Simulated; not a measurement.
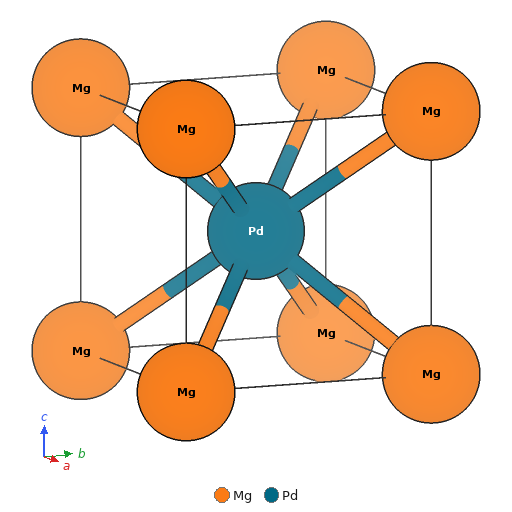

System: MgPd, space group Pm-3m (No. 221). The picture shows the conventional cell.

Starting cell:
```xyz
2
Lattice="3.1600 0.0000 0.0000 0.0000 3.1600 0.0000 0.0000 0.0000 3.1600" Properties=species:S:1:pos:R:3 pbc="T T T"
Mg    0.0000    0.0000    0.0000
Pd    1.5800    1.5800    1.5800
```

Method: periodic Kohn-Sham DFT of a crystal at fixed atoms, scaled to the stated factor times the given cell; pressure positive in compression. Level: PBE.

- method: frozen-core PAW
- relativity: scalar
- k mesh: 12×12×12
- occupations: Fermi–Dirac
- smearing width: 0.03 eV
- wave cutoff: 420 eV
- PAW set: soft_2

V(given) is 15.78 Å³/atom.

Predict the pressure against V/V(given). The V/V(given) takes the values 0.950, 0.975, 1.000, 1.025, 1.050.

The pressure falls from 8.5 GPa at V/V(given) 0.950 to −2.2 GPa at 1.050, and changes sign near 1.025. The volume at zero pressure from a fit of the pressures is 16.2 Å³/atom. The bulk modulus from that fit is 94.2 GPa.

```csv
V/V(given),pressure (GPa)
0.950,8.5
0.975,5.2
1.000,2.4
1.025,0.0
1.050,-2.2
```

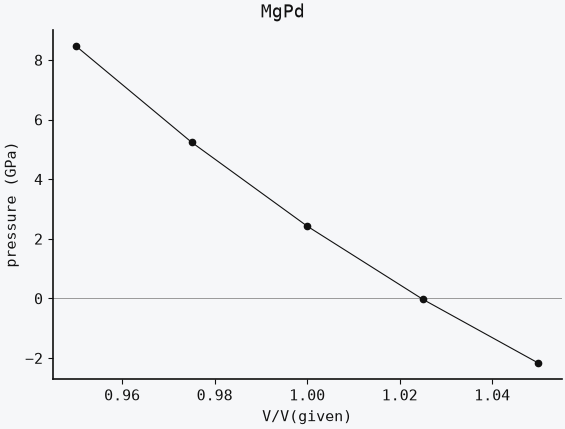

Run times: 5 timed runs behind this (inputs of 2 atoms) needed 3.2 to 9.4 s of wall time each (median 3.2 s), on one thread (processor not recorded). The program was a development build.
